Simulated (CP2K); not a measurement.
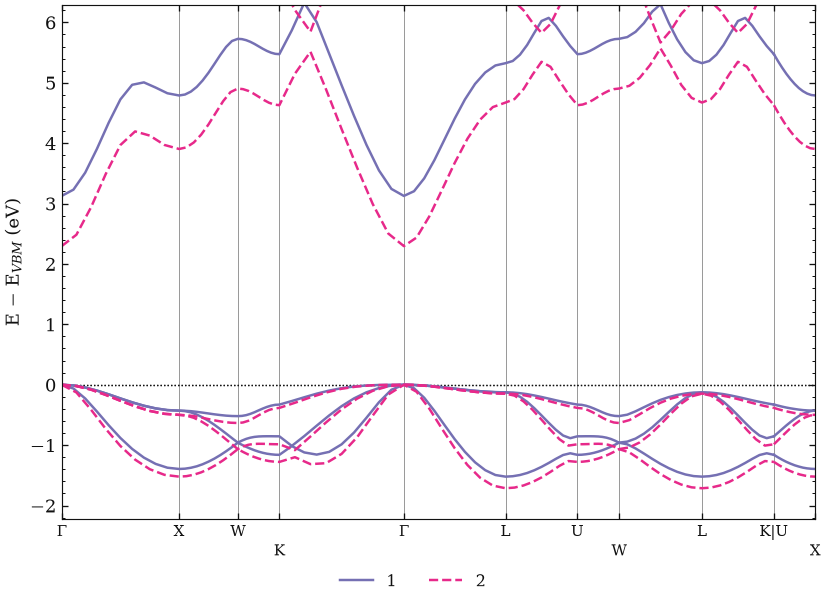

Band structures of antifluorite-type Na2S, space group Fm-3m (No. 225), 3 atoms in the primitive cell (cubic a = 6.547 Å), by two methods on the same cell. Each is counted from its own valence-band top.

**Which curve is which? The methods: TB-mBJ, PBEsol.**

1 is TB-mBJ; 2 is PBEsol. TB-mBJ gives a gap of 3.13 eV along the path and PBEsol gives a gap of 2.29 eV along the path.

Settings. TB-mBJ: POTENTIAL_UZH S GTH-PBE-q6, Na GTH-PBE-q9; TZVP-MOLOPT-PBE-GTH basis, no spin polarisation, no spin-orbit coupling, 7×7×7 k mesh, Fermi-Dirac smearing of 0.01 eV (CP2K 2026.2). PBEsol: POTENTIAL_UZH S GTH-PBE-q6, Na GTH-PBE-q9; TZVP-MOLOPT-PBE-GTH basis, no spin polarisation, no spin-orbit coupling, 7×7×7 k mesh, Fermi-Dirac smearing of 0.05 eV (CP2K 2026.2).

The potentials were made for another functional. The basis of atomic orbitals isn't converged, which shifts gaps and empty levels. LDA, GGA and most meta-GGA functionals understate gaps. TB-mBJ: this is a model potential without an energy functional, so only levels have meaning.

Wall time of the runs with 3 atoms in the input: PBEsol band structure, 28 s; TB-mBJ band structure, 2.5 min. They ran on one thread of Arm Neoverse V2. Launch command: `OMP_NUM_THREADS=1 cp2k.psmp -i na2s_bands.inp -o na2s_bands.out`. This isn't a like-for-like benchmark. The hosts were shared, so the times are rough.
